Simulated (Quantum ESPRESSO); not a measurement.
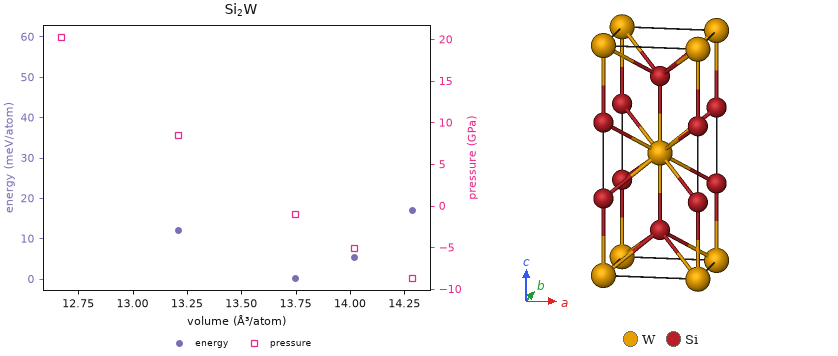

The plot gives the computed energy and pressure against volume for Si₂W, space group I4/mmm (No. 139). The conventional cell is drawn beside the plot.

Cell as given: a = 4.527 Å, b = 4.527 Å, c = 4.527 Å, α = 138.42°, β = 138.42°, γ = 60.27°; 3 atoms.

Calculation (Quantum ESPRESSO 7.5): plane-wave DFT, no spin polarisation; energies at scaled volumes of the given cell, shape and fractions fixed, counted from the fit's minimum, third-order Birch-Murnaghan fit. Level: PBE.

k mesh 12×12×12; occupations Fermi–Dirac; smearing width 0.05 eV; potentials SSSP 1.3 efficiency PBE; wave cutoff 748.3 eV; density cutoff 5987 eV.

The points at volume 12.94 Å³/atom and 13.48 Å³/atom are left out of the plot. What values does the calculation give there?

```csv
volume (Å³/atom),energy (meV/atom),pressure (GPa)
12.94,31.03,14.00
13.48,2.20,3.45
```

Keep in mind: the atomic fractions, and in a volume scan the shape, are frozen while scaling, which makes layered, chain and framework solids too stiff.

Timing: the PBE equation of state behind this (3 atoms in its input) took 4.7 min (wall time) on 2 MPI ranks of AMD EPYC 9R45 (Zen 5). The command was `OMP_NUM_THREADS=1 mpirun -n 2 pw.x -nk 2 -in pw.in > pw.out`. The host was shared with other jobs.
